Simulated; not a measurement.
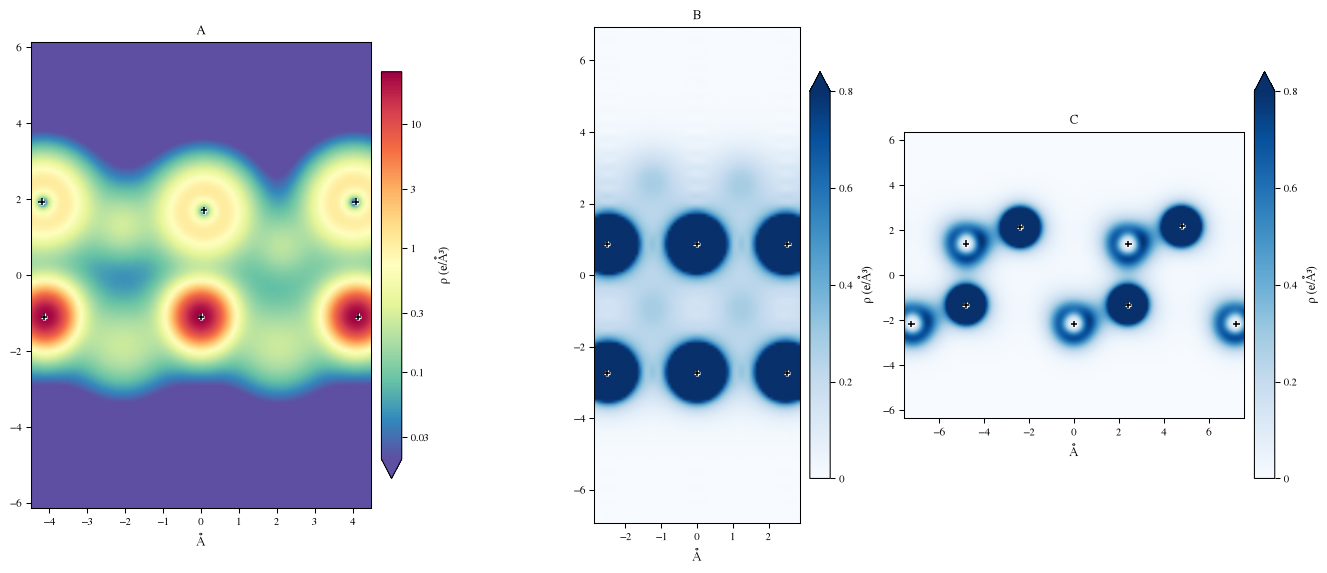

The valence electron density of 3 systems, each on a plane through atoms (crosses mark nuclei in the plane).

Level of theory: DFT PBE+D3(BJ), scalar-relativistic, plane waves, PAW.

System 1: CdS (slab), the (010) plane of the calculation cell, a cut from vacuum to vacuum. Not relaxed (largest force component 0.9 eV/Å).

```cif
data_structure
_symmetry_space_group_name_H-M 'P 1'
_symmetry_Int_Tables_number 1
_cell_length_a 8.2751
_cell_length_b 8.2751
_cell_length_c 26.0441
_cell_angle_alpha 90.000
_cell_angle_beta 90.000
_cell_angle_gamma 120.000
_cell_volume 1544.49
loop_
_atom_site_label
_atom_site_type_symbol
_atom_site_fract_x
_atom_site_fract_y
_atom_site_fract_z
_atom_site_occupancy
S1 S 0.50000 0.00000 0.30717 1
S2 S 0.50000 0.50000 0.30717 1
S3 S 0.00000 0.00000 0.30717 1
S4 S 0.00000 0.50000 0.30717 1
Cd1 Cd 0.16667 0.83333 0.33960 1
Cd2 Cd 0.16667 0.33333 0.33960 1
Cd3 Cd 0.66667 0.83333 0.33960 1
Cd4 Cd 0.66667 0.33333 0.33960 1
S5 S 0.67421 0.83184 0.44267 1
S6 S 0.65805 0.33021 0.45593 1
S7 S 0.16636 0.84611 0.45121 1
S8 S 0.17214 0.32338 0.44689 1
Cd5 Cd 0.32928 0.66644 0.45264 1
Cd6 Cd 0.34344 0.16602 0.41135 1
Cd7 Cd 0.83835 0.65513 0.42285 1
Cd8 Cd 0.83445 0.17339 0.43270 1
```

System 2: Cu (slab), the (100) plane of the calculation cell, a cut from vacuum to vacuum. Not relaxed (largest force component 0.4 eV/Å); computed without spin polarisation.

```xyz
16
Lattice="5.0394 0.0000 0.0000 0.0000 5.0394 0.0000 0.0000 0.0000 23.3451" Properties=species:S:1:pos:R:3 pbc="T T T"
Cu    1.2598    1.2598    7.9999
Cu    1.2598    3.7795    7.9999
Cu    3.7795    1.2598    7.9999
Cu    3.7795    3.7795    7.9999
Cu    2.5197    2.5197    9.7816
Cu    2.5197    0.0000    9.7816
Cu    0.0000    2.5197    9.7816
Cu    0.0000    0.0000    9.7816
Cu    3.7888    3.7885   11.6016
Cu    3.7896    1.2502   11.6069
Cu    1.2498    3.7893   11.6067
Cu    1.2506    1.2510   11.6018
Cu    0.0001    5.0393   13.4659
Cu    5.0393    2.5197   13.3506
Cu    2.5198    0.0003   13.3440
Cu    2.5197    2.5198   13.3475
```

System 3: InP (slab), the (110) plane of the calculation cell, a cut from vacuum to vacuum. Not relaxed (largest force component 0.7 eV/Å).

```cif
data_structure
_symmetry_space_group_name_H-M 'P 1'
_symmetry_Int_Tables_number 1
_cell_length_a 8.3348
_cell_length_b 8.3348
_cell_length_c 25.2424
_cell_angle_alpha 90.000
_cell_angle_beta 90.000
_cell_angle_gamma 120.000
_cell_volume 1518.63
loop_
_atom_site_label
_atom_site_type_symbol
_atom_site_fract_x
_atom_site_fract_y
_atom_site_fract_z
_atom_site_occupancy
P1 P 0.50000 0.00000 0.31693 1
P2 P 0.50000 0.50000 0.31693 1
P3 P 0.00000 0.00000 0.31693 1
P4 P 0.00000 0.50000 0.31693 1
In1 In 0.16667 0.83333 0.35063 1
In2 In 0.16667 0.33333 0.35063 1
In3 In 0.66667 0.83333 0.35063 1
In4 In 0.66667 0.33333 0.35063 1
P5 P 0.66603 0.83101 0.45763 1
P6 P 0.66614 0.33409 0.45764 1
P7 P 0.16440 0.83189 0.46167 1
P8 P 0.16864 0.33374 0.45846 1
In5 In 0.33433 0.66667 0.48726 1
In6 In 0.33468 0.16691 0.48749 1
In7 In 0.83016 0.66452 0.48906 1
In8 In 0.83268 0.16573 0.48166 1
```

Which map belongs to which system?

Answer. Panel A is system 1, CdS: the plane holds Cd and S. Panel B is system 2, Cu: the plane holds Cu. Cu–Cu (2.50 Å): the density is about 0.33 e/Å³ at the midpoint. Panel C is system 3, InP: the plane holds P and In. In–P (2.51 Å): ρ at the midpoint is about 0.47 e/Å³.

Cost: 3 timed runs behind this (PBE+D3(BJ) single point; inputs of 16 atoms) took 9.5 to 24 s of wall time each, on 4 threads of various AMD EPYC, Arm Neoverse and Intel Xeon processors. Launch command of the longest: `dft run input.yaml --threads 4 --pin off --max-ram 12288MiB --backend cpu --events-out ev --progress --plain --runs-dir out`. The hosts were shared with other jobs. The program was a development build.
